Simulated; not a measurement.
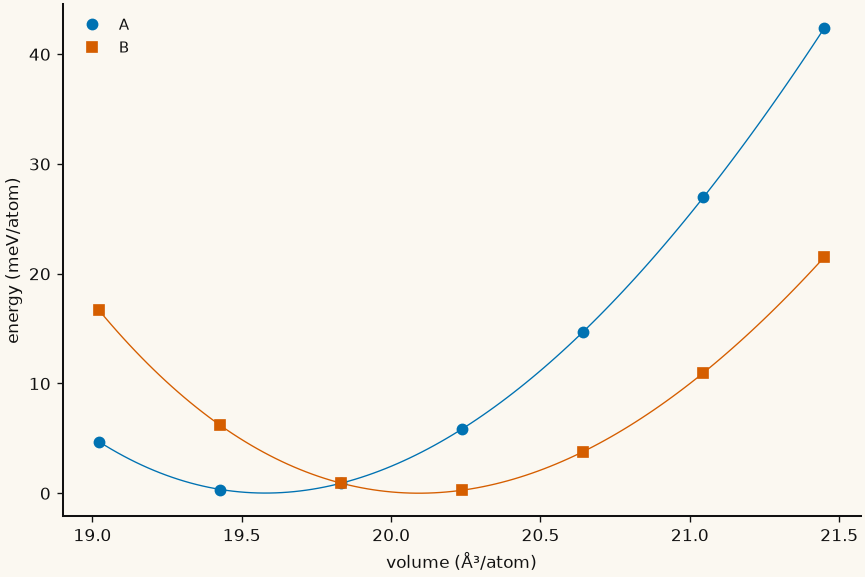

The figure compares two calculations of the energy against volume, each curve from its own zero. The first is for GaP, space group P6_3mc (No. 186).

The cell holds 4 atoms.

Method: all-electron LAPW DFT, no spin polarisation; energies at scaled volumes of the given cell, shape and fractions fixed, counted from the fit's minimum, third-order Birch-Murnaghan fit. Level: PBEsol.

```tsv
setting	value
k mesh	8×8×4
occupations	Fermi–Dirac
smearing width	0.05 eV
potentials	all electron LAPW, scalar relativistic
program settings	basis error eV/atom 0.002
```

In the second, the level changes from PBEsol to LDA.

Which of A and B is the second calculation, and what did the change do?

Answer. A. The equilibrium volume falls from 20.09 to 19.58 Å³/atom (−2.5 %) and the bulk modulus rises from 84.7 to 89.8 GPa (+6.0 %).

For both, limits of the calculation: the atomic fractions, and in a volume scan the shape, are frozen while scaling, which makes layered, chain and framework solids too stiff.

V0 and the bulk modulus come from third-order Birch–Murnaghan fits.

Wall times with 4 atoms in the input: LDA equation of state, 2.3 min; PBEsol equation of state, 2.6 min. They ran on 2 threads of Arm Neoverse V1. Each time covers all that its run computed. The hosts were shared, and the program was a development build.
